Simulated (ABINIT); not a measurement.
# LaP: geometry relaxation (part 1 of 3)

- system: LaP (2 atoms in the cell)
- method: Kohn-Sham DFT of a periodic cell, LDA, HGH LDA semicore, no spin polarisation (ABINIT 10.8.3)

The structure derives from an entry of the Crystallography Open Database.

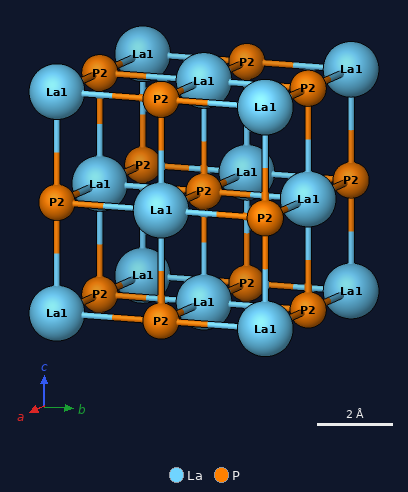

Figure 1. The structure as given in the input (ball-and-stick view of the cell 4 times as large as that of the calculation, set on its symmetry axes, seen slightly off an axis; atoms are numbered from 1 in the order of the input).

Key numbers

- outcome: converged
- space group (tolerance 0.01 Å): Fm-3m (225)
- electrons treated: 16
- free energy: −1047.3024 eV
- Fermi energy: 5.284 eV
- gap on the k-point mesh: none (metallic)
- pressure: 0.00 GPa
- final volume: 52.39 Å³
- largest force (length of the vector) at the end: under 0.001 eV/Å
- final cell: a = 4.200 Å, b = 4.200 Å, c = 4.200 Å, α = 60.00°, β = 60.00°, γ = 60.00°
- hardware: 4 threads of Intel Xeon (Granite Rapids), 128 GiB of memory available, shared host
- wall time: 2.4 min (CPU time 9.5 min)
- peak memory: 0.36 GiB

Input file
```
# Pseudopotentials
pp_dirpath "./"
pseudos "La_sc.hgh, P.hgh"

# Structure
acell 3*1.0 Angstrom
rprim
     0.0000000000     3.0125000000     3.0125000000
     3.0125000000     0.0000000000     3.0125000000
     3.0125000000     3.0125000000     0.0000000000
ntypat 2
znucl 57 15
natom 2
typat 1 2
chkprim 0
chksymtnons 0
tolsym 1.0e-6
xred
            0.0            0.0            0.0
            1/2            1/2            1/2

# Plane-wave basis
ecut 41.0
ecutsm 0.5

# k points
kptopt 1
ngkpt 6 6 6
nshiftk 1
shiftk 0.0 0.0 0.0

# Exchange and correlation
ixc 7

# Bands and occupations
nband 15
occopt 3
tsmear 0.00183747

# SCF cycle
nstep 80
tolvrs 1.0e-12

# Output
iomode 3
prteig 0
prtebands 0
prtwf 0
prtden 0

# Relaxation
ionmov 2
optcell 2
ntime 50
tolmxf 2.0e-5
dilatmx 1.08
```

Launch command:
```bash
mpirun --bind-to none -np 4 abinit run.abi > log 2>&1
```

What the program printed
```
.Version 10.8.3 of ABINIT
 Symmetries : space group Fm -3 m (#225); Bravais cF (face-center cubic)
================================================================================
 Values of the parameters that define the memory need of the present run
     intxc =       0    ionmov =       2      iscf =       7    lmnmax =       7
     lnmax =       7     mgfft =      54  mpssoang =       4    mqgrid =    3001
     natom =       2  nloc_mem =       1    nspden =       1   nspinor =       1
    nsppol =       1      nsym =      48    n1xccc =       0    ntypat =       2
    occopt =       3   xclevel =       1
       mpw =        5855          nfft =      157464          nkpt =          16
================================================================================
================================================================================

--------------------------------------------------------------------------------
------------- Echo of variables that govern the present computation ------------
--------------------------------------------------------------------------------
 -outvars: echo values of preprocessed input variables --------
            acell      1.8897261259E+00  1.8897261259E+00  1.8897261259E+00 Bohr
              amu      1.38905500E+02  3.09737620E+01
          chkprim           0
      chksymtnons           0
          dilatmx      1.08000000E+00
             ecut      4.10000000E+01 Hartree
           ecutsm      5.00000000E-01 Hartree
           ionmov           2
              ixc           7
         kptrlatt        6    0    0      0    6    0      0    0    6
          kptrlen      4.83050094E+01
            natom           2
            nband          15
            ngfft          54      54      54
             nkpt          16
            nstep          80
             nsym          48
            ntime          50
           ntypat           2
           occopt           3
          optcell           2
           prtden           0
        prtebands           0
           prteig           0
            prtwf           0
            rprim      0.0000000000E+00  3.0125000000E+00  3.0125000000E+00
                       3.0125000000E+00  0.0000000000E+00  3.0125000000E+00
                       3.0125000000E+00  3.0125000000E+00  0.0000000000E+00
          spgroup         225
           tolmxf      2.00000000E-05
           tolsym      1.00000000E-06
           tolvrs      1.00000000E-12
           tsmear      1.83747000E-03 Hartree
            typat      1  2
           xangst      0.0000000000E+00  0.0000000000E+00  0.0000000000E+00
                       3.0125000000E+00  3.0125000000E+00  3.0125000000E+00
            xcart      0.0000000000E+00  0.0000000000E+00  0.0000000000E+00
                       5.6927999543E+00  5.6927999543E+00  5.6927999543E+00
             xred      0.0000000000E+00  0.0000000000E+00  0.0000000000E+00
                       5.0000000000E-01  5.0000000000E-01  5.0000000000E-01
            znucl       57.00000   15.00000

================================================================================

 chkinp: Checking input parameters for consistency.

================================================================================
== DATASET  1 ==================================================================

--- !DatasetInfo
iteration_state: {dtset: 1, }
dimensions: {natom: 2, nkpt: 16, mband: 15, nsppol: 1, nspinor: 1, nspden: 1, mpw: 5855, }
cutoff_energies: {ecut:  41.0, pawecutdg:  -1.0, }
electrons: {nelect:   1.60000000E+01, charge:   0.00000000E+00, occopt:   3.00000000E+00, tsmear:   1.83747000E-03, }
meta: {optdriver: 0, ionmov: 2, optcell: 2, iscf: 7, paral_kgb: 0, }
...

 Exchange-correlation functional for the present dataset will be:
  LDA: Perdew-Wang 92 LSD fit to Ceperley-Alder data - ixc=7
  J.P.Perdew and Y.Wang, PRB 45, 13244 (1992)

 Real(R)+Recip(G) space primitive vectors, cartesian coordinates (Bohr,Bohr^-1):
 R(1)=  0.0000000  5.6928000  5.6928000  G(1)= -0.0878302  0.0878302  0.0878302
 R(2)=  5.6928000  0.0000000  5.6928000  G(2)=  0.0878302 -0.0878302  0.0878302
 R(3)=  5.6928000  5.6928000  0.0000000  G(3)=  0.0878302  0.0878302 -0.0878302
 Unit cell volume ucvol=  3.6898420E+02 bohr^3
 Angles (23,13,12)=  6.00000000E+01  6.00000000E+01  6.00000000E+01 degrees

 getcut: wavevector=  0.0000  0.0000  0.0000  ngfft=  54  54  54
         ecut(hartree)=     47.822   => boxcut(ratio)=   2.15537

--- Pseudopotential description ------------------------------------------------
- pspini: atom type   1  psp file is ./La_sc.hgh
  57.00000  11.00000     10605                znucl, zion, pspdat
    3    1    3    0      2001   0.00000      pspcod,pspxc,lmax,lloc,mmax,r2well

 pspatm : COMMENT -
  the projectors are not normalized,
  so that the KB energies are not consistent with
  definition in PRB44, 8503 (1991).
  However, this does not influence the results obtained hereafter.

- pspini: atom type   2  psp file is ./P.hgh
  15.00000   5.00000     10605                znucl, zion, pspdat
    3    1    1    0      2001   0.00000      pspcod,pspxc,lmax,lloc,mmax,r2well

 pspatm : COMMENT -
  the projectors are not normalized,
  so that the KB energies are not consistent with
  definition in PRB44, 8503 (1991).
  However, this does not influence the results obtained hereafter.

   8.73667618E+02                                ecore*ucvol(ha*bohr**3)
--------------------------------------------------------------------------------

================================================================================

=== [ionmov= 2] Broyden-Fletcher-Goldfarb-Shanno method (forces)
================================================================================

--- Iteration: ( 1/50) Internal Cycle: (1/1)
--------------------------------------------------------------------------------

---SELF-CONSISTENT-FIELD CONVERGENCE--------------------------------------------

--- !BeginCycle
iteration_state: {dtset: 1, itime: 1, icycle: 1, }
solver: {iscf: 7, nstep: 80, nline: 4, wfoptalg: 0, }
tolerances: {tolvrs: 1.00E-12, }
...

     iter   Etot(hartree)      deltaE(h)  residm     vres2
 ETOT  1  -37.887802806198    -3.789E+01 4.218E-02 1.082E+04
 ETOT  2  -38.422011346461    -5.342E-01 1.946E-01 8.403E+02
 ETOT  3  -38.483120776778    -6.111E-02 3.779E-02 4.909E+01
 ETOT  4  -38.486627955758    -3.507E-03 2.666E-02 4.064E-01
 ETOT  5  -38.486776713790    -1.488E-04 8.752E-03 2.112E-02
 ETOT  6  -38.486803626808    -2.691E-05 1.092E-02 5.579E-02
 ETOT  7  -38.486815728245    -1.210E-05 1.141E-02 9.273E-04
 ETOT  8  -38.486817505906    -1.778E-06 1.265E-02 7.047E-03
 ETOT  9  -38.486818771577    -1.266E-06 5.063E-03 8.776E-04
 ETOT 10  -38.486819040671    -2.691E-07 3.993E-03 2.068E-04
 ETOT 11  -38.486819128980    -8.831E-08 2.766E-03 1.090E-06
 ETOT 12  -38.486819151157    -2.218E-08 1.561E-03 2.395E-05
 ETOT 13  -38.486819160229    -9.072E-09 1.400E-03 1.216E-05
 ETOT 14  -38.486819163853    -3.624E-09 9.244E-04 1.121E-07
 ETOT 15  -38.486819164849    -9.964E-10 7.635E-04 1.564E-07
 ETOT 16  -38.486819165220    -3.706E-10 6.662E-04 4.024E-08
 ETOT 17  -38.486819165334    -1.140E-10 4.968E-04 3.889E-07
 ETOT 18  -38.486819164425     9.092E-10 5.657E-04 1.501E-05
 ETOT 19  -38.486819165323    -8.980E-10 3.920E-04 1.276E-06
 ETOT 20  -38.486819165258     6.467E-11 4.583E-04 2.285E-06
 ETOT 21  -38.486819165315    -5.731E-11 3.519E-04 1.573E-06
 ETOT 22  -38.486819165409    -9.411E-11 3.346E-04 1.615E-07
 ETOT 23  -38.486819165420    -1.051E-11 3.425E-04 1.957E-08
 ETOT 24  -38.486819165419     4.405E-13 3.347E-04 2.128E-09
 ETOT 25  -38.486819165422    -2.210E-12 3.475E-04 4.623E-12
 ETOT 26  -38.486819165420     1.407E-12 3.444E-04 1.930E-10
 ETOT 27  -38.486819165421    -3.268E-13 3.578E-04 5.253E-11
 ETOT 28  -38.486819165420     7.958E-13 3.570E-04 8.599E-11
 ETOT 29  -38.486819165421    -1.009E-12 3.684E-04 1.303E-10
 ETOT 30  -38.486819165421    -5.613E-13 3.690E-04 3.948E-11
 ETOT 31  -38.486819165421     8.029E-13 3.763E-04 1.385E-13

 At SCF step   31       vres2   =  1.39E-13 < tolvrs=  1.00E-12 =>converged.

 Cartesian components of stress tensor (hartree/bohr^3)
  sigma(1 1)=  1.06497357E-04  sigma(3 2)=  0.00000000E+00
  sigma(2 2)=  1.06497357E-04  sigma(3 1)=  0.00000000E+00
  sigma(3 3)=  1.06497357E-04  sigma(2 1)=  0.00000000E+00

--- !ResultsGS
iteration_state: {dtset: 1, itime: 1, icycle: 1, }
comment   : Summary of ground state results
lattice_vectors:
- [  0.0000000,   5.6928000,   5.6928000, ]
- [  5.6928000,   0.0000000,   5.6928000, ]
- [  5.6928000,   5.6928000,   0.0000000, ]
lattice_lengths: [   8.05083,    8.05083,    8.05083, ]
lattice_angles: [ 60.000,  60.000,  60.000, ] # degrees, (23, 13, 12)
lattice_volume:   3.6898420E+02
convergence: {deltae:  8.029E-13, res2:  1.385E-13, residm:  3.763E-04, diffor: null, }
etotal    :  -3.84868192E+01
entropy   :   0.00000000E+00
fermie    :   1.82433252E-01
cartesian_stress_tensor: # hartree/bohr^3
- [  1.06497357E-04,   0.00000000E+00,   0.00000000E+00, ]
- [  0.00000000E+00,   1.06497357E-04,   0.00000000E+00, ]
- [  0.00000000E+00,   0.00000000E+00,   1.06497357E-04, ]
pressure_GPa:  -3.1333E+00
xred      :
- [  0.0000E+00,   0.0000E+00,   0.0000E+00, La]
- [  5.0000E-01,   5.0000E-01,   5.0000E-01,  P]
cartesian_forces: # hartree/bohr
- [ -0.00000000E+00,  -0.00000000E+00,  -0.00000000E+00, ]
- [ -0.00000000E+00,  -0.00000000E+00,  -0.00000000E+00, ]
force_length_stats: {min:   0.00000000E+00, max:   0.00000000E+00, mean:   0.00000000E+00, }
...

 Integrated electronic density in atomic spheres:
 ------------------------------------------------
 Atom  Sphere_radius  Integrated_density
    1        2.00000          6.00366171
    2        2.00000          2.75548233

---OUTPUT-----------------------------------------------------------------------

 Cartesian coordinates (xcart) [bohr]
  0.00000000000000E+00  0.00000000000000E+00  0.00000000000000E+00
  5.69279995429719E+00  5.69279995429719E+00  5.69279995429719E+00
 Reduced coordinates (xred)
  0.00000000000000E+00  0.00000000000000E+00  0.00000000000000E+00
  5.00000000000000E-01  5.00000000000000E-01  5.00000000000000E-01
 Cartesian forces (fcart) [Ha/bohr]; max,rms= 0.00000E+00 0.00000E+00 (free atoms)
 -0.00000000000000E+00 -0.00000000000000E+00 -0.00000000000000E+00
 -0.00000000000000E+00 -0.00000000000000E+00 -0.00000000000000E+00
 Gradient of E wrt nuclear positions in reduced coordinates (gred)
  0.00000000000000E+00  0.00000000000000E+00  0.00000000000000E+00
  0.00000000000000E+00  0.00000000000000E+00  0.00000000000000E+00
 Scale of Primitive Cell (acell) [bohr]
  1.88972612590778E+00  1.88972612590778E+00  1.88972612590778E+00
 Real space primitive translations (rprimd) [bohr]
  0.00000000000000E+00  5.69279995429719E+00  5.69279995429719E+00
  5.69279995429719E+00  0.00000000000000E+00  5.69279995429719E+00
  5.69279995429719E+00  5.69279995429719E+00  0.00000000000000E+00
 Unitary Cell Volume (ucvol) [Bohr^3]=  3.68984195294693E+02
 Angles (23,13,12)= [degrees]
  6.00000000000000E+01  6.00000000000000E+01  6.00000000000000E+01
 Lengths [Bohr]
  8.05083490324403E+00  8.05083490324403E+00  8.05083490324403E+00
 Stress tensor in cartesian coordinates (strten) [Ha/bohr^3]
  1.06497356673839E-04  0.00000000000000E+00  0.00000000000000E+00
  0.00000000000000E+00  1.06497356673835E-04  0.00000000000000E+00
  0.00000000000000E+00  0.00000000000000E+00  1.06497356673832E-04
 Total energy (etotal) [Ha]= -3.84868191654205E+01

--- Iteration: ( 2/50) Internal Cycle: (1/1)
--------------------------------------------------------------------------------

---SELF-CONSISTENT-FIELD CONVERGENCE--------------------------------------------

--- !BeginCycle
iteration_state: {dtset: 1, itime: 2, icycle: 1, }
solver: {iscf: 7, nstep: 80, nline: 4, wfoptalg: 0, }
tolerances: {tolvrs: 1.00E-12, }
...

     iter   Etot(hartree)      deltaE(h)  residm     vres2
 ETOT  1  -38.487048338215    -3.849E+01 6.236E-03 2.269E+00
 ETOT  2  -38.487135621515    -8.728E-05 8.140E-04 1.911E-01
 ETOT  3  -38.487147457190    -1.184E-05 2.518E-04 4.061E-02
 ETOT  4  -38.487149864942    -2.408E-06 5.317E-04 2.455E-04
 ETOT  5  -38.487149886733    -2.179E-08 2.261E-04 2.696E-06
 ETOT  6  -38.487149888741    -2.008E-09 4.854E-04 2.796E-06
 ETOT  7  -38.487149889380    -6.388E-10 2.134E-04 4.869E-08
 ETOT  8  -38.487149889507    -1.264E-10 4.525E-04 1.069E-07
 ETOT  9  -38.487149889556    -4.906E-11 2.760E-04 1.363E-08
 ETOT 10  -38.487149889570    -1.442E-11 4.227E-04 1.703E-09
 ETOT 11  -38.487149889575    -4.952E-12 4.188E-04 2.041E-09
 ETOT 12  -38.487149889577    -1.698E-12 3.935E-04 7.668E-11
 ETOT 13  -38.487149889576     7.745E-13 4.060E-04 6.251E-12
 ETOT 14  -38.487149889578    -1.982E-12 3.644E-04 1.539E-10
 ETOT 15  -38.487149889578    -1.279E-13 1.643E-04 1.722E-10
 ETOT 16  -38.487149889578     3.553E-13 3.353E-04 5.514E-10
 ETOT 17  -38.487149889579    -8.527E-13 1.513E-04 2.554E-10
 ETOT 18  -38.487149889578     5.755E-13 3.067E-04 2.925E-10
 ETOT 19  -38.487149889577     8.740E-13 1.383E-04 2.585E-10
 ETOT 20  -38.487149889577     1.421E-13 2.788E-04 2.532E-10
 ETOT 21  -38.487149889577    -1.208E-13 1.256E-04 2.507E-10
 ETOT 22  -38.487149889577     5.755E-13 2.519E-04 3.381E-10
 ETOT 23  -38.487149889577    -4.619E-13 1.133E-04 1.293E-12
 ETOT 24  -38.487149889577     2.416E-13 2.264E-04 4.015E-13

 At SCF step   24       vres2   =  4.01E-13 < tolvrs=  1.00E-12 =>converged.

 Cartesian components of stress tensor (hartree/bohr^3)
  sigma(1 1)=  8.12511195E-05  sigma(3 2)=  0.00000000E+00
  sigma(2 2)=  8.12511195E-05  sigma(3 1)=  0.00000000E+00
  sigma(3 3)=  8.12511195E-05  sigma(2 1)=  0.00000000E+00

--- !ResultsGS
iteration_state: {dtset: 1, itime: 2, icycle: 1, }
comment   : Summary of ground state results
lattice_vectors:
- [  0.0000000,   5.6746119,   5.6746119, ]
- [  5.6746119,   0.0000000,   5.6746119, ]
- [  5.6746119,   5.6746119,   0.0000000, ]
lattice_lengths: [   8.02511,    8.02511,    8.02511, ]
lattice_angles: [ 60.000,  60.000,  60.000, ] # degrees, (23, 13, 12)
lattice_volume:   3.6545886E+02
convergence: {deltae:  2.416E-13, res2:  4.015E-13, residm:  2.264E-04, diffor: null, }
etotal    :  -3.84871499E+01
entropy   :   0.00000000E+00
fermie    :   1.84994221E-01
cartesian_stress_tensor: # hartree/bohr^3
- [  8.12511195E-05,   0.00000000E+00,   0.00000000E+00, ]
- [  0.00000000E+00,   8.12511195E-05,   0.00000000E+00, ]
- [  0.00000000E+00,   0.00000000E+00,   8.12511195E-05, ]
pressure_GPa:  -2.3905E+00
xred      :
- [  0.0000E+00,   0.0000E+00,   0.0000E+00, La]
- [  5.0000E-01,   5.0000E-01,   5.0000E-01,  P]
cartesian_forces: # hartree/bohr
- [ -0.00000000E+00,  -0.00000000E+00,  -0.00000000E+00, ]
- [ -0.00000000E+00,  -0.00000000E+00,  -0.00000000E+00, ]
force_length_stats: {min:   0.00000000E+00, max:   0.00000000E+00, mean:   0.00000000E+00, }
...

 Integrated electronic density in atomic spheres:
 ------------------------------------------------
 Atom  Sphere_radius  Integrated_density
    1        2.00000          6.05008311
    2        2.00000          2.78776491

---OUTPUT-----------------------------------------------------------------------
```
